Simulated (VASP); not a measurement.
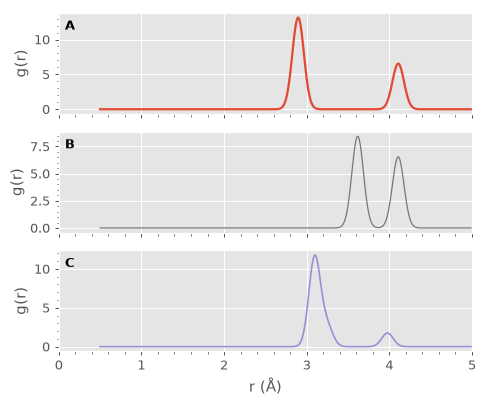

Calculated partial radial distribution functions of PbClF, each distance broadened by a Gaussian of σ = 0.07 Å. Structure used: an entry of the Crystallography Open Database, as set up for an electronic-structure calculation.

```cif
data_structure
_symmetry_space_group_name_H-M 'P 1'
_symmetry_Int_Tables_number 1
_cell_length_a 4.1060
_cell_length_b 4.1060
_cell_length_c 7.2300
_cell_angle_alpha 90.000
_cell_angle_beta 90.000
_cell_angle_gamma 90.000
_cell_volume 121.89
loop_
_atom_site_label
_atom_site_type_symbol
_atom_site_fract_x
_atom_site_fract_y
_atom_site_fract_z
_atom_site_occupancy
Pb1 Pb 0.50000 0.00000 0.80000 1
Pb2 Pb 0.00000 0.50000 0.20000 1
Cl1 Cl 0.50000 0.00000 0.35000 1
Cl2 Cl 0.00000 0.50000 0.65000 1
F1 F 0.50000 0.50000 0.00000 1
F2 F 0.00000 0.00000 0.00000 1
```

**Assign each lettered curve to its atom pair.**

panel A is F–F (first distance 2.90 Å); panel B is Cl–Cl (first distance 3.62 Å); panel C is Pb–Cl (first distance 3.10 Å).

**Give the first two coordination shells of each pair (distances closer than 0.12 Å counted as one shell; neighbours averaged over all atoms of the first element).**

| pair | first shell (Å) | neighbours in it | second shell (Å) | neighbours in the second |
| --- | --- | --- | --- | --- |
| F–F | 2.90 | 4 F per F | 4.11 | 4 |
| Cl–Cl | 3.62 | 4 Cl per Cl | 4.11 | 4 |
| Pb–Cl | 3.10 | 4 Cl per Pb | 3.25 | 1 |

Cost: the PBE single point behind this (6 atoms in its input) took 2.7 min (wall time) on one MPI rank of AMD EPYC 7R13 (Zen 3). The command was `mpirun -np 1 vasp_std > vasp.out`. The host was shared, so the time is rough.
